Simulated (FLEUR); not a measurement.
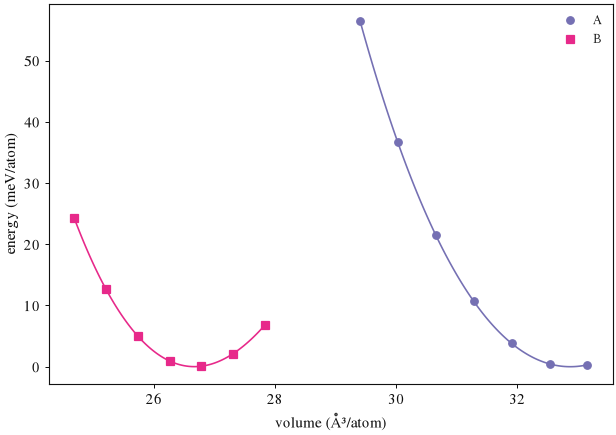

The figure compares two calculations of the energy against volume, each curve from its own zero. The first is for SnTe, space group Fm-3m (No. 225).

The cell holds 2 atoms.

Computed with FLEUR MaX-R8.1 (patched build s14): all-electron LAPW DFT, no spin polarisation; energies at scaled volumes of the given cell, shape and fractions fixed, counted from the fit's minimum, third-order Birch-Murnaghan fit. Level: PBE.

k mesh 7×7×7; occupations Fermi–Dirac; smearing width 0.05 eV; potentials all electron; program settings basis FLAPW, kmax 3.8 1/bohr.

In the second, Sn is replaced by Mg on all its sites, which gives MgTe in the same structure. The second calculation uses k mesh 8×8×8.

Question: Which of A and B is the second calculation, and what did the change do?

Answer: B. The equilibrium volume falls from 32.87 to 26.67 Å³/atom (−19 %) and the bulk modulus rises from 40.7 to 46.1 GPa (+13 %).

V0 and the bulk modulus come from third-order Birch–Murnaghan fits.
